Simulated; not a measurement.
Single-point calculation of MoSe$_{2}$

MoSe$_{2}$ (3 atoms in the cell), computed with DFT PBEsol+D3(BJ), scalar-relativistic, plane waves, PAW, PAW set soft_1, no spin polarisation.

The structure derives from an entry of the Crystallography Open Database. Figures and captions count atoms from 1; the log counts them from 0 in places.

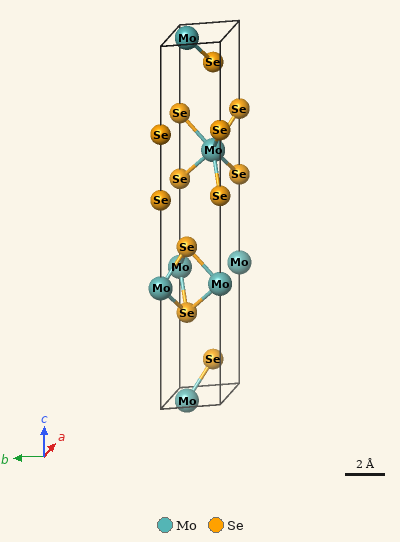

Fig. 1: The input geometry (ball-and-stick view of the cell 3 times as large as that of the calculation, set on its symmetry axes, seen at an oblique angle). Near neighbours in the crystal (not all of them lie inside the picture): Mo has 6 Se at 2.57 Å; Se has 3 Mo at 2.57 Å.

**Input file**
```yaml
crystal:
  lattice:
    - [1.56445, 0.9032356286, 6.7153666667]
    - [-1.56445, 0.9032356286, 6.7153666667]
    - [0.0, -1.8064712573, 6.7153666667]
  atoms:
    - { symbol: Mo, position: [0.6668775896, 0.6668775896, 0.6668775896] }
    - { symbol: Se, position: [0.2428569433, 0.2428569433, 0.2428569433] }
    - { symbol: Se, position: [0.4240321338, 0.4240321338, 0.4240321338] }
basis:
  ecutwfc: 420
kpoints:
  mp_grid: { grid: [12, 12, 12] }
hamiltonian:
  xc: pbesol
  pseudopotentials: { kind: paw, paw: { folder: soft_1 } }
  dispersion: d3bj
scf:
  occupations: { method: gaussian, width: 0.05 }
output:
  forces: true
  stress: true
  eigenvalues: true
  write_density: true
  write_potential: true
  elf: true
  volumetric_format: npy
```

Launch command:
```bash
dft run input.yaml --threads 1 --pin off --max-ram 2048MiB --backend cpu --events-out ev --progress --plain --runs-dir out
```

**Output**
```
Warning: [file] the record states the generating functional pbe (its physics header spells it `PBE`), which answers neither for hamiltonian.xc's functional nor for the pbesol family's — results may be inconsistent (PPs are generated against a specific XC)
Warning: [file] the record states the generating functional pbe (its physics header spells it `PBE`), which answers neither for hamiltonian.xc's functional nor for the pbesol family's — results may be inconsistent (PPs are generated against a specific XC)
basis.fft_grid_basis auto: the FFT boxes are laid along the combinations [[1, -1, 0], [0, 1, 0], [0, -1, 1]] of the cell's own vectors, 3.129, 6.954 and 3.129 Å long. The dense box has 24×48×24 points. Along the cell's own vectors, as sized, it would have 48×48×48, 4.00 times as many. Of the 6 symmetry operations that the crystal satisfies within crystal.symmetry.tolerance (time reversal apart; of a slab, those that keep its plane) the dense box along the cell's own vectors carries 6, and the one as laid loses 4 of those. basis.fft_grid_basis: typed keeps the cell's own vectors: state it where this run's energies or levels are differenced outside the engine with another run's, or held beside a run that keeps those vectors. Those combinations have planes normal to reciprocal vector 3, as the cell's own vectors have. Each planar average written beside output.write_density, output.write_potential has a row for each plane of the box: 24. The volumetric files lie along those combinations, not along the cell's own vectors: a cube or XSF file states them, and fields.json those of NumPy files.
Engine: dft, x86_64-unknown-linux-gnu
Pseudopotentials: kind: paw
Pseudopotential: Mo, paw, valence charge 14, recommended cutoff 420 eV (normal), [file]
Pseudopotential: Se, paw, valence charge 16, recommended cutoff 420 eV (normal), [file]
Functional definition: PBEsol
  exchange = pbesol_x
  correlation = pbesol_c
Crystal: 3 atoms, lattice volume = 56.936 Å³
Basis set: ecut = 420 eV, 1109 PW (Γ), FFT grids on a1−a2, a2, −a2+a3, exchange–correlation on 48×96×48 points (8 copies of the dense FFT grid, shifted against one another)
Bands: 28, of which v1, the nominal top of the filled ones, is band 23 counted from 1 (22 counted from 0)
Symmetry: 6 space group operations
Space group: R3m (ITA 160), of the structure as read, at distance tolerance 3.8e-5 Å
k-points: 189 of 1728 (time reversal used)
Non-local potential: Mo, projectors of the file, l = 0: 3, l = 1: 2, l = 2: 2, l = 3: 1
Non-local potential: Se, projectors of the file, l = 0: 2, l = 1: 2, l = 2: 3, l = 3: 1
PAW form: soft (Blöchl's): semilocal exchange-correlation on the pseudo side does not see the compensation charge
PAW frozen core: Mo, regenerated for the run's functional, and the local potential with it (the file was generated under x = pbe(κ = 0.804, μ = 0.2195149727645171), c = pbe(β = 0.06672455060314922))
PAW frozen core: Se, regenerated for the run's functional, and the local potential with it (the file was generated under x = pbe(κ = 0.804, μ = 0.2195149727645171), c = pbe(β = 0.06672455060314922))
PAW one-centre angular grid: Mo, 590 points (default); XC on 64 Gauss nodes
PAW one-centre angular grid: Se, 590 points (default); XC on 64 Gauss nodes
Initial density: superposition of atomic densities (chi_scale 0.1, normalization cell, long waves kept (reshape's long-wave potential 0.13 eV rms))
Initial wavefunctions: pseudopotential atomic-orbital guess
Functional: x = pbesol(κ = 0.804, μ = 0.12345679012345678), c = pbesol(β = 0.046)
SCF iter   1: F=—  HF=-15750.355605 eV  |F-HF|=—  |Δ(HF+E_count)|=         —  Δρ=4.85e-2  dr2=6.70e0  ethr=3.10e-3  ⟨swp⟩=6.0  Hψ=20981  notcnv=0
preconditioner: auto → none  [insulator: Δε(μ)=0.456 eV  Ē_g=8.634 eV  σ=0.050 eV  W_gap=1.00  n_scr=16 (ndim 8)  ℏωp=20.9 eV  f_vac=0.007  D(μ)=0.00/eV (n_scr^D=0)  ε∞_Penn≈6.8]
SCF iter   2: F=—  HF=-15749.208532 eV  |F-HF|=—  |Δ(HF+E_count)|=    1.15e0  Δρ=2.20e-2  dr2=3.70e-1  ethr=3.10e-3  ⟨swp⟩=3.2  Hψ=10486  notcnv=0  defer=186
SCF iter   3: F=—  HF=-15749.096961 eV  |F-HF|=—  |Δ(HF+E_count)|=   1.12e-1  Δρ=8.80e-3  dr2=4.49e-2  ethr=8.05e-4  ⟨swp⟩=2.3  Hψ=7715  notcnv=0  defer=186
SCF iter   4: F=—  HF=-15749.089338 eV  |F-HF|=—  |Δ(HF+E_count)|=   7.62e-3  Δρ=2.22e-3  dr2=1.31e-3  ethr=9.75e-5  ⟨swp⟩=2.1  Hψ=6611  notcnv=0  defer=186
SCF iter   5: F=—  HF=-15749.089274 eV  |F-HF|=—  |Δ(HF+E_count)|=   6.32e-5  Δρ=6.44e-4  dr2=2.04e-4  ethr=2.84e-6  ⟨swp⟩=2.9  Hψ=9426  notcnv=0  defer=186
SCF iter   6: F=—  HF=-15749.089282 eV  |F-HF|=—  |Δ(HF+E_count)|=   7.46e-6  Δρ=1.40e-4  dr2=5.36e-6  ethr=4.44e-7  ⟨swp⟩=2.5  Hψ=9068  notcnv=0  defer=186
SCF iter   7: F=—  HF=-15749.089288 eV  |F-HF|=—  |Δ(HF+E_count)|=   6.09e-6  Δρ=2.81e-5  dr2=3.24e-7  ethr=1.17e-8  ⟨swp⟩=2.6  Hψ=9745  notcnv=0  defer=186
SCF iter   8: F=-15749.089288 eV  HF=-15749.089288 eV  |F-HF|=1.40e-8  |Δ(HF+E_count)|=   1.28e-8  Δρ=3.84e-6  dr2=1.72e-8  ethr=2.17e-10  ⟨swp⟩=14.6  Hψ=38701  notcnv=0
SCF 1 converged in 8 iterations: F = -15749.089288 eV  dr2 = 1.72e-8
  greatest PAW one-centre occupation: 1.000 electrons in one spin orbital (limit 2), on the Se atom at site 1 (counted from 0), in its partial waves of l = 2
SCF converged after 8 iterations
Free energy (F): -15749.089288 eV
Harris-Foulkes:  -15749.089288 eV  (|F-HF|=1.40e-8)
Internal energy: -15749.089288 eV  (E = F + TS)
E sigma→0 (E₀):  -15749.089288 eV
Fermi energy:    13.128700 eV
--- Per-component energies (eV) ---
  E_band       = -785.162888
  E_kinetic    = 644.744938
  E_local      = -5959.963099  (includes V_loc(G=0)·N_el)
  E_nonlocal   = -554.530485
  E_hartree    = 3012.617421
  E_xc         = -345.224226
  E_vxc        = -401.059626  (∫ρ·V_xc dr)
  E_paw        = -7327.080349  (= ΣΔE_a)
  E_vpaw       = -539.590464  (= ΣTr[D̂ρ^β])
  E_aug_tail   = -0.000688  (compensation charges beyond the density's cutoff)
  E_ewald      = -5220.519422
  E_disp       = -1.359583  (pairwise vdW)
  E_core_change = 2.226204  (= ΣΔE_core)
  E_smearing   = -0.000000  (= −TS)
  E_closure    = -0.000000  (closes the sum)
  Σ components = -15749.089288   (vs F -15749.089288, Δ=0.00e0)
--- Forces (eV/Å), atoms counted from 1 ---
  atom   1  Mo     0.00000000     0.00000000    -0.00462758
  atom   2  Se     0.00000000    -0.00000000     1.61178582
  atom   3  Se     0.00000000     0.00000000    -1.60716401
  max |Σ_I F_I| component: 5.78e-6 eV/Å
--- Stress (GPa, compression-positive) ---
        1.903601      -0.000000       0.000000
       -0.000000       1.903601       0.000000
        0.000000       0.000000     -19.307504
  P = ⅓ Tr σ = -5.1668 GPa (-51.668 kbar)
--- Band table (eV; the first three rows and the last of 189) ---
  k-point 0: bands = ["-47.9340", "-34.7974", "-34.7974", "-34.7919", "-34.7919", "-34.7673", "-34.7673", "-34.7644", "-34.7644", "-34.7591", "-34.7569", "-22.1974", "-21.7952", "-21.7952", "-2.1409", "-0.9506", "6.2887", "11.0363", "11.3066", "11.3066", "11.5148", "12.3563", "12.3563", "15.9355", "15.9355", "16.1223", "16.1223", "18.7710"]
  k-point 1: bands = ["-47.9310", "-34.7974", "-34.7969", "-34.7919", "-34.7913", "-34.7675", "-34.7673", "-34.7646", "-34.7645", "-34.7588", "-34.7566", "-22.1917", "-21.8238", "-21.8018", "-2.0228", "-0.8782", "6.4410", "10.9862", "11.0431", "11.2525", "11.4277", "12.1691", "12.4309", "15.4338", "15.6486", "15.9344", "16.0562", "19.2208"]
  k-point 2: bands = ["-47.9228", "-34.7974", "-34.7955", "-34.7919", "-34.7899", "-34.7680", "-34.7675", "-34.7651", "-34.7646", "-34.7580", "-34.7559", "-22.1761", "-21.9012", "-21.8196", "-1.6795", "-0.6682", "6.8616", "10.2555", "10.3988", "11.3286", "11.7217", "11.7698", "12.0587", "14.3625", "15.4789", "15.5830", "16.2103", "19.6343"]
  k-point 188: bands = ["-47.9340", "-34.7974", "-34.7974", "-34.7918", "-34.7918", "-34.7673", "-34.7673", "-34.7644", "-34.7644", "-34.7589", "-34.7570", "-22.1974", "-21.7952", "-21.7952", "-1.7479", "-1.4758", "7.5719", "8.7400", "11.2920", "11.2920", "12.2938", "12.3860", "12.3860", "15.9316", "15.9316", "16.0967", "16.0967", "19.8365"]
```

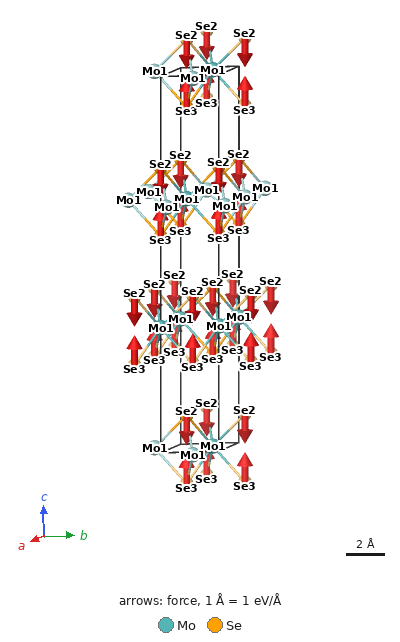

Fig. 2: Forces on the atoms as red arrows (ball-and-stick view of the cell 3 times as large as that of the calculation, set on its symmetry axes, seen slightly off an axis; neighbours outside the cell are drawn fainter; atoms are numbered from 1 in the order of the input); the smallest are left out. The largest act on Se2, Se3 (1.61 eV/Å). The geometry is not a stationary point of this energy.

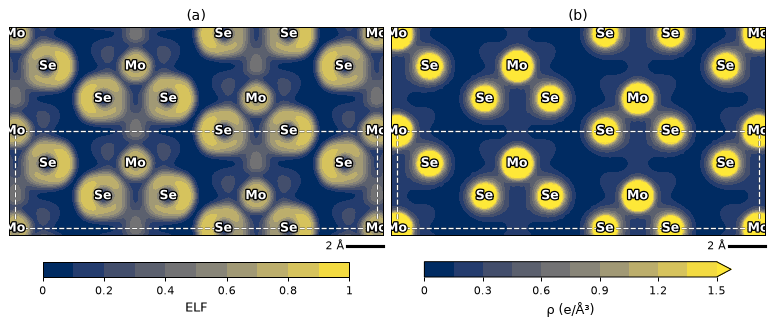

Fig. 3: (a) ELF; (b) valence electron density on the (110) plane of the conventional cell. The section cuts through Mo and Se sites. Mo–Se (2.57 Å): ρ at the midpoint is about 0.49 e/Å³; the ELF is about 0.50 at the midpoint. Away from the nuclei the density in this plane falls to 0.02 e/Å³ at its lowest. The strong features right at Mo lie inside the PAW spheres (semicore, d or f shells) and say nothing about bonding. In a PAW calculation such maps are meaningful between the atoms, not at the nuclei.

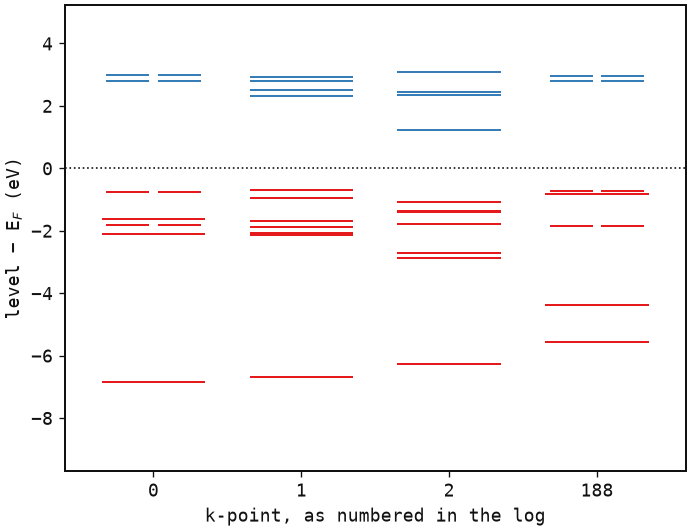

Fig. 4: Kohn–Sham levels near the Fermi level (dotted) at the few k-points that the log prints; levels within 0.02 eV of each other stand side by side. Among these points the highest filled and lowest empty levels are 1.93 eV apart; the gap on the full mesh, 0.53 eV, has an edge at a point that isn't printed.

**Summary**

- outcome: converged
- space group (tolerance 0.01 Å): R3m (160)
- electrons treated: 46
- free energy: −15749.0893 eV
- Fermi energy: 13.129 eV
- gap on the k-point mesh: 0.53 eV
- pressure: −5.17 GPa
- largest force (length of the vector): 1.612 eV/Å
- hardware: 1 thread of Intel Xeon (Granite Rapids), 32 GiB of memory available, shared host
- wall time: 18 s
- peak memory: 0.59 GiB

**Notes**

Warnings of the run: the PAW datasets were made with another functional.
